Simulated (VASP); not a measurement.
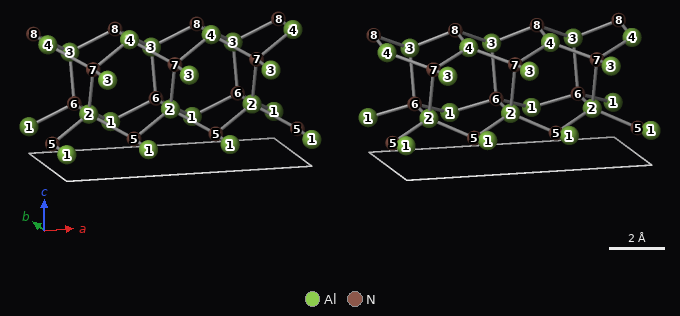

Two geometries of a slab of composition AlN, drawn at one scale. One is the start of a relaxation, the other its converged end. The picture is a ball-and-stick view of the 3 × 1 repeat of the cell, outlined in the plane, without the vacuum, seen slightly off an axis.

All numbers below come from Kohn-Sham DFT of a periodic cell, PBEsol, VASP PAW PBE potentials, recommended in VASP 6.6.1. (plane-wave cutoff 520 eV; k-point mesh 8 × 6 × 1; occupations gaussian; smearing width 0.05 eV; no spin polarisation)

**Which one is relaxed?**

The right one is the relaxed one. The run lets the atoms move in a fixed cell. After 20 geometry steps the energy has fallen by 1.146 eV per cell of the calculation. The largest force component goes from 2.1 to 0.012 eV/Å. The largest moves relative to the structure's centre, 0.33 Å, are those of Al1 and Al4. Al1 goes at 18° to the normal (+c side). Largest moves by element: Al 0.33 Å, N 0.05 Å. The cell doesn't change. Near-neighbour distances that change, for instance: Al2–N7 1.894 → 2.053 Å, Al1–N5 1.893 → 1.774 Å, Al2–N5 1.894 → 1.813 Å, Al1–N6 1.894 → 1.821 Å. Bond angles that change, for instance: Al2–N7–Al4 110.5° → 100.3°, N5–Al1–N6 108.4° → 117.1°, N8–Al3–N8 110.5° → 118.3°.

The PBEsol relaxation behind this (8 atoms in its input) needed 7.3 min (wall time) on 8 MPI ranks of AMD EPYC 7R13 (Zen 3). Launch command: `mpirun -np 8 vasp_std > vasp.out`. The host was shared with other jobs, which can slow a run.
